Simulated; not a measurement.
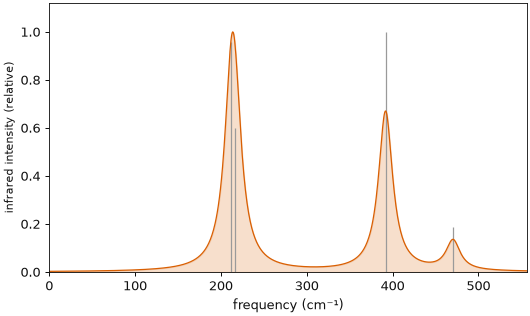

Infrared spectrum of the zone-centre phonons for YOF, space group R-3m (No. 166). Lines are broadened by Lorentzians of 20 cm⁻¹ full width; the spectrum is scaled to its strongest line. These are zero-field (TO) frequencies; inactive modes don't show.

The strongest infrared line is at 391.8 cm⁻¹, followed by 212.3 (96 % of it), 216.5 (60 % of it) and 470.4 (19 % of it).

Calculation: infrared-active and silent optical phonons at the zone centre of an insulator with atoms at rest in the given cell, intensity summed over the level, zero macroscopic field, imaginary frequencies are negative; PAW. Level: PBE, no spin polarisation.

```csv
setting,value
wave cutoff,420 eV
k mesh,6×6×6
occupations,fixed
pressure,0 GPa
```

Starting cell:
```
Y O F
1.0
     1.90978    1.10261    6.36979
    -1.90978    1.10261    6.36979
     0.00000   -2.20522    6.36979
Y O F
2 2 2
Direct
  0.24082 0.24082 0.24082
  0.75918 0.75918 0.75918
  0.12181 0.12181 0.12181
  0.87819 0.87819 0.87819
  0.37008 0.37008 0.37008
  0.62992 0.62992 0.62992
```

Input of the run:
```
crystal:
  lattice:
    - [1.9097791528, 1.102611508, 6.3697853522]
    - [-1.9097791528, 1.102611508, 6.3697853522]
    - [0.0, -2.205223016, 6.3697853522]
  atoms:
    - { symbol: "Y", position: [0.2408191107, 0.2408191107, 0.2408191107] }
    - { symbol: "Y", position: [0.7591808893, 0.7591808893, 0.7591808893] }
    - { symbol: O, position: [0.121809048, 0.121809048, 0.121809048] }
    - { symbol: O, position: [0.878190952, 0.878190952, 0.878190952] }
    - { symbol: F, position: [0.3700805382, 0.3700805382, 0.3700805382] }
    - { symbol: F, position: [0.6299194618, 0.6299194618, 0.6299194618] }
basis:
  ecutwfc: 420
kpoints:
  mp_grid: { grid: [6, 6, 6] }
hamiltonian:
  xc: pbe
scf:
  occupations: { method: fixed }
output:
  eigenvalues: true
phonons:
  method: dfpt
  dielectric: true
  rigid_motions: translations
  eigenvectors: true
```

Run as:
```bash
dft run input.yaml --threads 2 --pin off --max-ram 7168MiB --backend cpu --events-out ev --progress --plain --runs-dir out
```

Time and hardware: the PBE phonon run behind this took 62 s on 2 threads of AMD EPYC 9R45 (Zen 5), with a peak memory of 1.1 GiB. The host was shared with other jobs. The program was a development build.
